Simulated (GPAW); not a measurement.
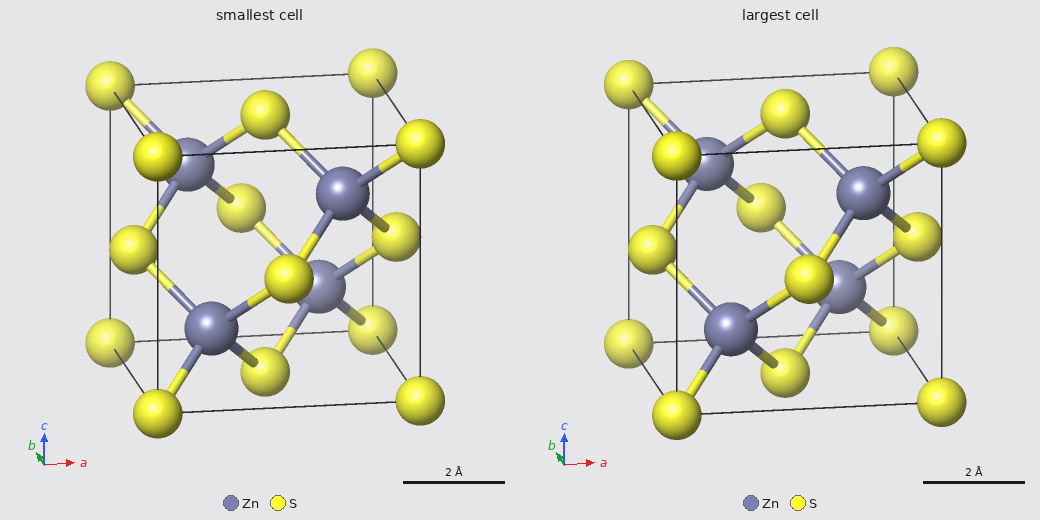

ZnS, zinc blende type, space group F-43m (No. 216), relaxed (cell and atoms, zero pressure) with five choices of dispersion term on top of PBEsol; the smallest and the largest of the relaxed conventional cells are drawn to one scale (sticks follow a distance rule). The start was a structure as deposited in the Crystallography Open Database.

Alike in all runs: GPAW 26.7.0; functional PBEsol; potentials PAW data sets generated in the run's folder for this functional; cutoff 600 eV; k mesh 9 × 9 × 9 on the run's cell of 2 atoms; occupations fermi-dirac, width 0.05 eV; no spin polarisation; no spin-orbit coupling.

| level | volume (Å³/atom) | a (Å) | gap (eV) |
| --- | --- | --- | --- |
| none | 19.19 | 5.355 | 2.09 |
| D3 | 18.71 | 5.310 | 2.20 |
| D3(BJ)-ATM | 18.77 | 5.316 | 2.18 |
| D4 | ? | ? | ? |
| D3(BJ) | 18.69 | 5.308 | 2.20 |

### Fill in the row of D4.

Volume 18.83 Å³/atom; a 5.321 Å; gap 2.17 eV. That is between D3(BJ)-ATM and none in volume.

### Order the levels by the relaxed volume, smallest first.

D3(BJ) (18.69 Å³/atom), D3 (18.71 Å³/atom), D3(BJ)-ATM (18.77 Å³/atom), D4 (18.83 Å³/atom), none (19.19 Å³/atom). Rows within a few tenths of a per cent can't be told apart.

Gaps are the least found on the k-mesh, which misses some points of high symmetry; where the band edges lie there, the true gap is smaller, at times by an eV.

Caveat: later steps reuse the first step's grids; semilocal functionals give gaps below the measured ones.

Cost: 5 timed runs behind this (inputs of 2 atoms) needed 68 s to 2.6 min of wall time each (median 95 s), on one thread of Intel Xeon Platinum 8375C (Ice Lake). Among them: PBEsol cell relaxation, 68 s; PBEsol+D3(BJ) cell relaxation, 85 s; PBEsol+D3 cell relaxation, 98 s; PBEsol+D4 cell relaxation, 2.6 min. This isn't a like-for-like benchmark. The hosts were shared with other jobs, which can slow a run.
